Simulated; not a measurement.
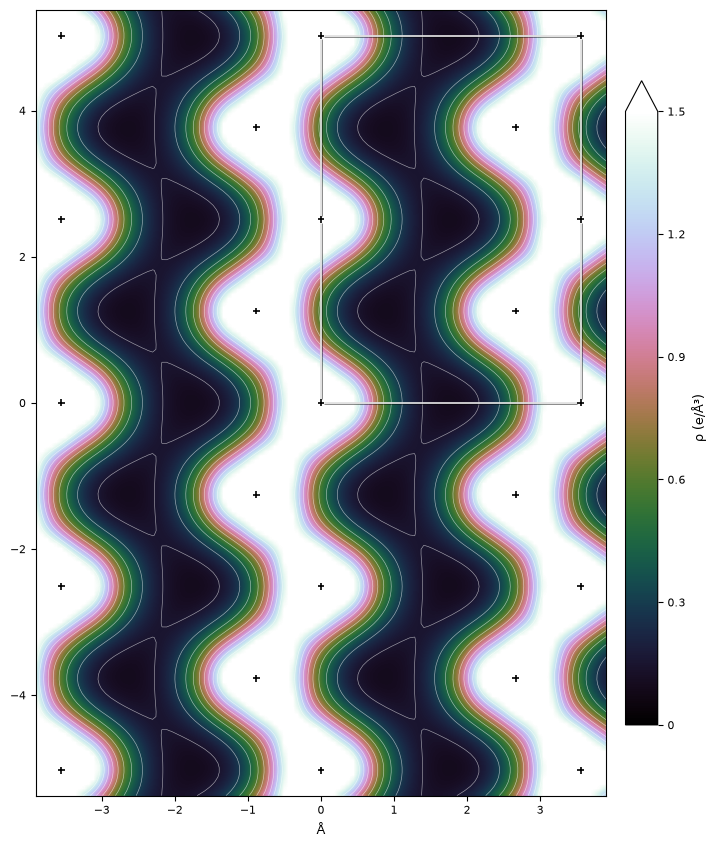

The valence pseudo-density on a plane through atoms (crosses mark nuclei in the plane).

Method: DFT PBEsol, scalar-relativistic, plane waves, PAW.

Candidates:
A. C, a = 3.55 Å, b = 3.55 Å, c = 3.55 Å, α = 90.00°, β = 90.00°, γ = 90.00°. Space group Fd-3m.
B. Ca2Bi, a = 4.78 Å, b = 4.78 Å, c = 16.82 Å, α = 90.00°, β = 90.00°, γ = 90.00°. Space group I4/mmm.
C. KMnF3, a = 4.18 Å, b = 4.18 Å, c = 4.18 Å, α = 90.00°, β = 90.00°, γ = 90.00°. Space group Pm-3m; spin-polarised.

**Which system is this?**

Candidate A: C on the (101) plane of the conventional cell, which holds C. C–C (1.54 Å): ρ at the midpoint is about 1.6 e/Å³.

Run times: 3 timed runs behind this (inputs of 2 to 6 atoms) took 2.6 s to 2.1 min of wall time each, on 1 to 4 threads of various Arm Neoverse and Intel Xeon processors. The hosts were shared, and the program was a development build.
